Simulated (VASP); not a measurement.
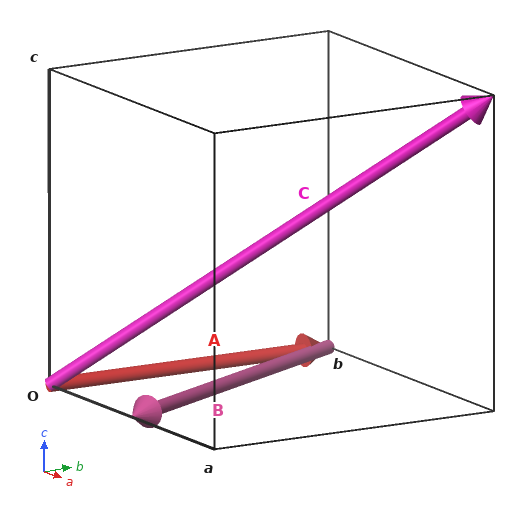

Each arrow starts at a corner of the unit cell and ends on its surface; where a tip isn't a corner, dashed lines run from it parallel to the axes. Crystal: PbAu2, the end point of a relaxation with VASP Kohn-Sham DFT of a periodic cell, PBEsol with D4, VASP PAW PBE potentials, recommended in VASP. All values are computed from the atomic coordinates in the standard setting (tolerance 0.002 Å).

a = 7.893 Å, b = 7.893 Å, c = 7.893 Å, α = 90.00°, β = 90.00°, γ = 90.00°.

### Index the directions.

Arrow A runs from (0, 0, 0) to (0, 1, 0), so [0 1 0]; Arrow B runs from (0, 1, 0) to (1/2, 0, 0), so [1 −2 0]; Arrow C runs from (0, 0, 0) to (1, 1, 1), so [1 1 1].

### How long is the vector ua + vb + wc in each case, and what angles do the directions make?

A 7.893 Å; B 17.650 Å; C 13.672 Å. A–B: 153.4°. A–C: 54.7°. B–C: 105.0°.

Time and hardware: the PBEsol+D4 cell relaxation behind this (6 atoms in its input) needed 3.1 min of wall time on one MPI rank of Intel Xeon 6975P-C (Granite Rapids). The command was `mpirun -np 1 vasp_std > vasp.out`. The host was shared with other jobs, which can slow a run.
